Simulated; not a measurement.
Input

```
crystal:
  lattice:
    - [6.87585118, 0.0, 0.0]
    - [0.0, 7.01170388, 0.0]
    - [0.0, 0.0, 7.01260948]
  atoms:
    - { symbol: Si, position: [0.75069111, 0.743594, 0.69513818] }
    - { symbol: Si, position: [0.00766357, 0.55508413, 0.99557787] }
    - { symbol: Si, position: [0.49233643, 0.44491587, 0.49557787] }
    - { symbol: Si, position: [0.25069111, 0.756406, 0.30486182] }
    - { symbol: Si, position: [0.74930889, 0.256406, 0.19513818] }
    - { symbol: Si, position: [0.99233643, 0.05508413, 0.50442213] }
    - { symbol: Si, position: [0.24930889, 0.243594, 0.80486182] }
    - { symbol: Si, position: [0.50766357, 0.94491587, 0.00442213] }
    - { symbol: O, position: [0.0586808, 0.18003868, 0.68629844] }
    - { symbol: O, position: [0.9413192, 0.68003868, 0.81370156] }
    - { symbol: O, position: [0.57535328, 0.80374998, 0.83567701] }
    - { symbol: O, position: [0.68966916, 0.07913924, 0.06046627] }
    - { symbol: O, position: [0.07535328, 0.69625002, 0.16432299] }
    - { symbol: O, position: [0.18966916, 0.42086076, 0.93953373] }
    - { symbol: O, position: [0.1768765, 0.93034157, 0.43621916] }
    - { symbol: O, position: [0.6768765, 0.56965843, 0.56378084] }
    - { symbol: O, position: [0.4413192, 0.81996132, 0.18629844] }
    - { symbol: O, position: [0.92464672, 0.19625002, 0.33567701] }
    - { symbol: O, position: [0.31033084, 0.57913924, 0.43953373] }
    - { symbol: O, position: [0.5586808, 0.31996132, 0.31370156] }
    - { symbol: O, position: [0.3231235, 0.06965843, 0.93621916] }
    - { symbol: O, position: [0.81033084, 0.92086076, 0.56046627] }
    - { symbol: O, position: [0.8231235, 0.43034157, 0.06378084] }
    - { symbol: O, position: [0.42464672, 0.30374998, 0.66432299] }
kpoints:
  mp_grid: { grid: [4, 4, 4] }
scf:
  occupations: { method: fermi_dirac, width: 0.01 }
hamiltonian:
  xc: pbe
  pseudopotentials: { kind: paw }
output:
  forces: true
  stress: true
  populations: true
  efg: { quadrupole_moments_barn: { O: -0.02558 }, contact_densities: true }
  write_density: true
  write_potential: true
  elf: true
  volumetric_format: npy
```

Command:

```sh
dft run input.yaml --threads 4 --pin off --max-ram 8192MiB --backend cpu --events-out ev --progress --plain --runs-dir out
```

Below, planes, directions and counts refer to the conventional cell (a = 6.88 Å, b = 7.01 Å, c = 7.01 Å, α = 90.00°, β = 90.00°, γ = 90.00°).

Space group P2₁2₁2₁; a structure from a database of computed crystals, not necessarily the ambient phase; computed pressure about 5 GPa in this cell.

Computed with DFT, PBE, plane-wave PAW, default files, scalar-relativistic.

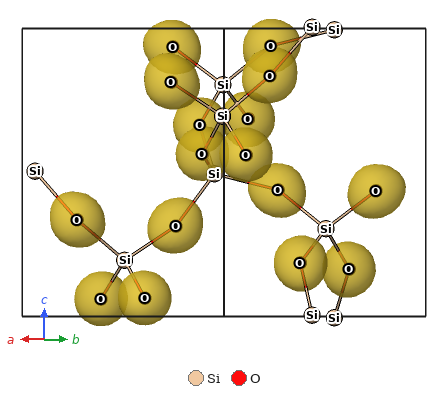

SiO₂. Isosurface of the valence electron density at 1.5 e/Å³ (yellow), seen along [110]. Sticks mark near contacts.

In a PAW calculation such maps are meaningful between the atoms, not at the nuclei.

> What does this surface tell about the bonding?

At this value the density breaks into separate islands; it holds about 50 % of the electrons treated as valence. It bridges none of the near contacts. It is pinched off along the shortest Si–O (1.61 Å) contacts. On the grid the lowest density along these lines, outside the cores, is 1.1 e/Å³ (Si–O, 1.61 Å).

> Metal or insulator at this level of theory?

It is gapped, with a Kohn–Sham gap of 5.8 eV on the k-point mesh (the band edges may lie off the mesh, which would make the gap smaller).

Timing: the run behind this (24 atoms in its input) took 41 s on 4 threads of Arm Neoverse V1, with a peak memory of 1.2 GiB. The host was shared, so the time is rough. The program was a development build.
